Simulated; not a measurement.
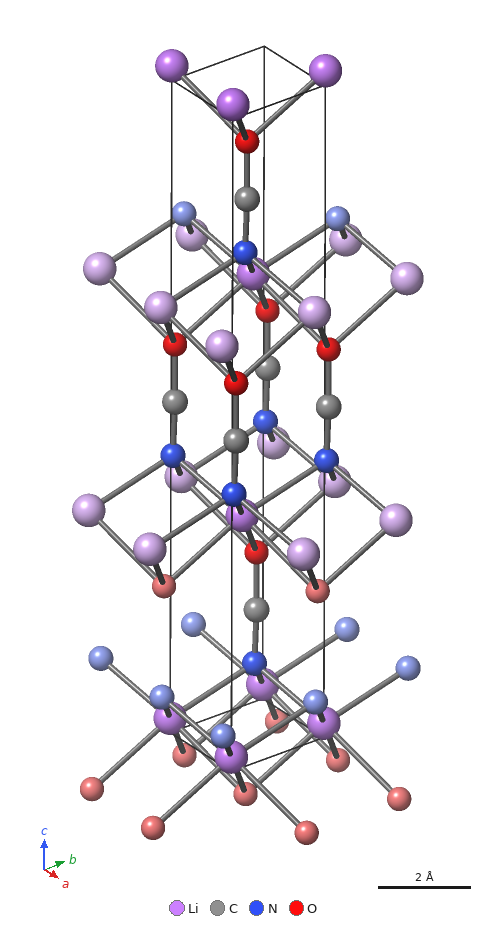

Crystal structure, ball-and-stick style, seen slightly off an axis. The edges of the drawn cell (a repeat of the simulation cell) are marked. Neighbours across the faces are drawn wherever a bond reaches them, in fainter colours.

LiCNO, a = 3.39 Å, b = 3.40 Å, c = 14.83 Å, α = 90.22°, β = 89.66°, γ = 120.34°.

Method used: DFT PBEsol, scalar-relativistic, plane waves, PAW. It ran with a cutoff energy of 420 eV, k-points about 0.24 Å⁻¹ apart, Gaussian smearing of 0.02 eV, no spin polarisation.

Does it come out as a metal, or with a gap?

Answer. An insulator at this level, with a gap of 4.27 eV on the k-mesh (the true edges may lie between mesh points, so the gap can be somewhat smaller).

What is the pressure at this volume?

Answer. The computed pressure is -15.0 GPa (stretched: it would shrink). The stress isn't hydrostatic: its largest component is 40.1 GPa in size.

The cell started as a structure listed in the Materials Project. The cell was then strained or its atoms displaced on purpose. A calculation with the program used it as input.

At this level of theory the cell isn't at rest (stretched, at -15 GPa and force components up to 4.6 eV/Å), so its distances can differ from those at equilibrium, the more so the softer the solid.

Cost: the PBEsol single point behind this (4 atoms in its input) took 54 s (wall time) on one thread (processor not recorded). The command was `dft run input.yaml --threads 1 --pin off --max-ram 1331MiB --backend cpu --events-out ev --progress --plain --runs-dir out`. The program was a development build.
